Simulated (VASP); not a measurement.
## A series of single points on SnS

System: SnS (Cmcm, 4 atoms in the cell).
Method: Kohn-Sham DFT of a periodic cell, PBE, VASP PAW PBE potentials, recommended, no spin polarisation (VASP 6.6.1).

The 7 runs differ only in the geometry, by an even scaling of the cell at fixed fractional positions. The structure derives from an entry of the Crystallography Open Database.

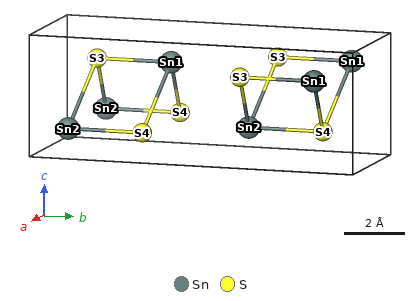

Figure 1. The structure of run 4 (ball-and-stick view of the cell 2 times as large as that of the calculation, set on its symmetry axes, seen slightly off an axis; atoms are numbered from 1 in the order of the input).

**INCAR of run 4**
```
SYSTEM = SnS
PREC = Accurate
ENCUT = 520
EDIFF = 1E-7
ISMEAR = -1
SIGMA = 0.05
LREAL = .FALSE.
LASPH = .TRUE.
NELM = 100
ALGO = Normal
ISIF = 2
LWAVE = .FALSE.
LCHARG = .FALSE.
GGA = PE
NBANDS = 28
```

**KPOINTS of run 4**
```
regular mesh
0
G
  7 7 7
  0 0 0
```

**POSCAR of run 4**
```
SnS
1.0
    2.0740000000     -5.7400000000      0.0000000000
    2.0740000000      5.7400000000      0.0000000000
    0.0000000000      0.0000000000      4.1770000000
Sn S
2 2
Direct
    0.1200000000      0.8800000000      0.7500000000
    0.8800000000      0.1200000000      0.2500000000
    0.3490000000      0.6510000000      0.7500000000
    0.6510000000      0.3490000000      0.2500000000
```

Command:
```bash
cat potpaw_PBE.64/Sn_d/POTCAR potpaw_PBE.64/S/POTCAR > POTCAR
mpirun -np 1 vasp_std > vasp.out
```

Run 5 has the same physical settings and fractional positions; its lattice vectors (Å) are:
```
   2.087735   -5.778014    0.000000
   2.087735    5.778014    0.000000
   0.000000    0.000000    4.204663
```

**Results, with one run withheld**

| run | volume per atom (Å³) | free energy per atom, from the lowest run given (meV) | pressure (GPa) | gap on the mesh (eV) |
| --- | --- | --- | --- | --- |
| 1 | 23.371 | 5.85 | 2.20 | 0.61 |
| 2 | 23.869 | 0.95 | 0.86 | 0.69 |
| 3 | 24.366 | 0.00 | −0.34 | 0.77 |
| 4 | 24.863 | 2.58 | −1.42 | 0.84 |
| 5 | 25.360 | ? | ? | ? |
| 6 | 25.858 | 16.91 | −3.24 | 0.96 |
| 7 | 26.355 | 28.05 | −4.02 | 1.00 |

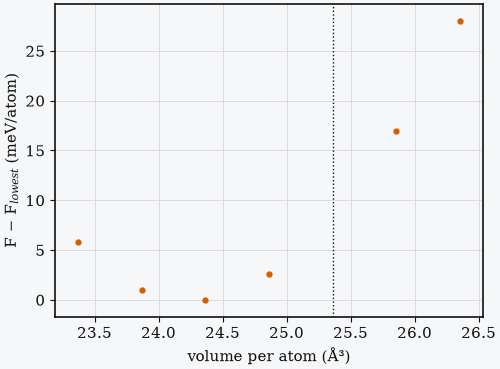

Figure 2. Free energy per atom of the runs given; the dotted line marks run 5.

Fit the runs given and predict run 5.

A cubic polynomial in V^(−2/3) (the Birch–Murnaghan form), fitted to the 6 runs given, misses them by under 0.01 meV per atom. With x = V^(−2/3) − 0.11777 Å⁻², it reads F = 1.6494 − 2180.5 x + 6.7549e+05 x² + 8.3345e+05 x³ (meV per atom). At run 5 it gives 8.31 meV per atom, and the run itself gives 8.32. The slope of the fit gives a pressure −dF/dV of −2.32 GPa there, and the run prints −2.38 GPa. The two needn't agree exactly: the fit is approximate, and the printed stress carries an error of its own. The fit has its minimum at 24.244 Å³ per atom, where V d²F/dV² gives 56.9 GPa. Cell shape and fractional positions are held, so this is the stiffness under even scaling; the relaxed bulk modulus wasn't computed and can be far lower in a crystal of layers, chains or molecules like this one. The gap on the mesh goes, without turning, from 0.61 eV in run 1 to 1.00 eV in run 7; run 5 has 0.91 eV. These are gaps of this functional on this mesh, which can miss the band edges; they aren't the measured gap.

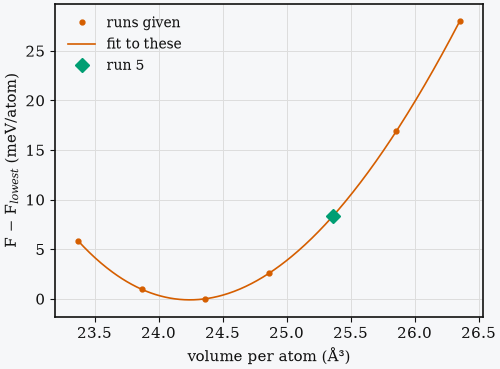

Figure 3. The fit and the withheld run.

**OSZICAR and lines of OUTCAR (run 5)**
```
N       E                     dE             d eps       ncg     rms          rms(c)
DAV:   1     0.370008339490E+03    0.37001E+03   -0.19427E+04  3684   0.187E+03
DAV:   2     0.349959047547E+02   -0.33501E+03   -0.32516E+03  3656   0.483E+02
DAV:   3    -0.159135255598E+02   -0.50909E+02   -0.49529E+02  4468   0.158E+02
DAV:   4    -0.183237952649E+02   -0.24103E+01   -0.24005E+01  4144   0.360E+01
DAV:   5    -0.183953156378E+02   -0.71520E-01   -0.71503E-01  4736   0.673E+00    0.694E+00
DAV:   6    -0.175866052385E+02    0.80871E+00   -0.20693E+00  4900   0.772E+00    0.461E+00
DAV:   7    -0.175933592874E+02   -0.67540E-02   -0.35519E-01  4472   0.252E+00    0.267E+00
DAV:   8    -0.175949226463E+02   -0.15634E-02   -0.41577E-02  4332   0.146E+00    0.293E-01
DAV:   9    -0.175934147359E+02    0.15079E-02   -0.89182E-03  4776   0.617E-01    0.120E-01
DAV:  10    -0.175936781941E+02   -0.26346E-03   -0.93350E-04  3948   0.156E-01    0.577E-02
DAV:  11    -0.175937259499E+02   -0.47756E-04   -0.10536E-04  4764   0.679E-02    0.247E-02
DAV:  12    -0.175937232453E+02    0.27045E-05   -0.14819E-05  4776   0.201E-02    0.885E-03
DAV:  13    -0.175937232700E+02   -0.24686E-07   -0.34885E-06  4216   0.127E-02    0.360E-03
DAV:  14    -0.175937231465E+02    0.12348E-06   -0.40042E-07  3520   0.352E-03    0.138E-03
DAV:  15    -0.175937230070E+02    0.13953E-06   -0.70079E-08  2364   0.173E-03    0.596E-04
DAV:  16    -0.175937230078E+02   -0.83128E-09   -0.14349E-08  2152   0.927E-04
   1 F= -.17593723E+02 E0= -.17593721E+02  d E =-.337888E-05
[... from OUTCAR:]
  free energy    TOTEN  =       -17.59372301 eV
  energy without entropy =      -17.59371963  energy(sigma->0) =      -17.59372132
 E-fermi :   5.9712     XC(G=0):  -9.6611     alpha+bet :-11.1610
  free  energy   TOTEN  =       -17.5937230078 eV
  energy  without entropy=      -17.5937196290  energy(sigma->0) =      -17.59372132
```

Wall times with 4 atoms in the input: PBE equation of state (6 runs), 4.2 to 6.1 min each; PBE single point, 5 min. They ran on one MPI rank of Intel Xeon Platinum 8375C (Ice Lake). This isn't a like-for-like benchmark. The hosts were shared with other jobs.
